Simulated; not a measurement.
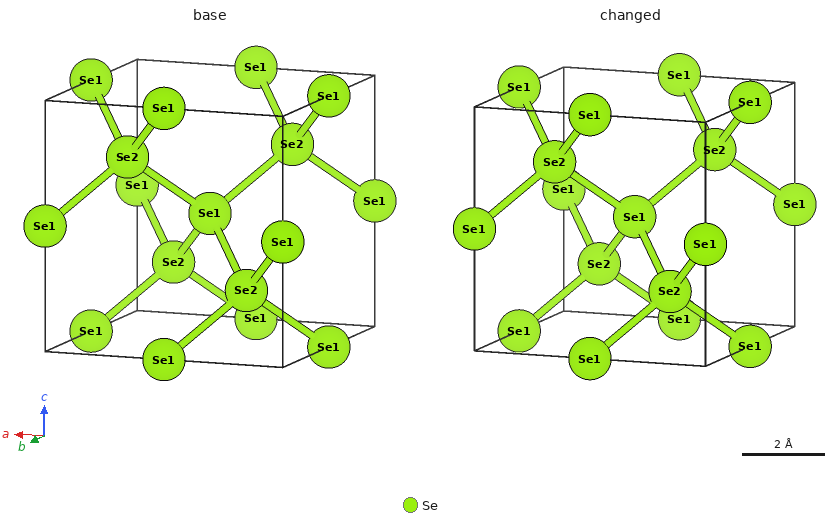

Left: a symmetric starting cell of Se. Right: the same structure after one change, at the same scale. The picture is a ball-and-stick view of the conventional cell (4 times the calculation's cell), seen from a free direction. Lengths and directions refer to the drawn axes.

Level of theory: DFT PBE, scalar-relativistic, plane waves, PAW. Settings: plane-wave cutoff 420 eV; k-point mesh 12 × 12 × 12; occupations gaussian; smearing width 0.1 eV; no spin polarisation.

What distinguishes the right structure from the left one?

All lengths are scaled by −2.8 % (volume −8.3 %), the atoms keeping their fractional coordinates. No relaxation follows. The starting cell wasn't computed here and needn't be at equilibrium, so the pressure needn't be due to the change alone.

What does the change do?

The pressure is 6.3 GPa (not all of it need come from the change, since the unchanged cell can be under pressure at this level too). All forces vanish by symmetry. Some distances before and after: Se–Se 2.707 → 2.630 Å. The space group stays Fd-3m (No. 227).

Timing: the PBE single point behind this (2 atoms in its input) took 2.9 s of wall time on one thread (processor not recorded). The command was `dft run input.yaml --threads 1 --pin off --max-ram 1331MiB --backend cpu --events-out ev --progress --plain --runs-dir out`. The program was a development build.
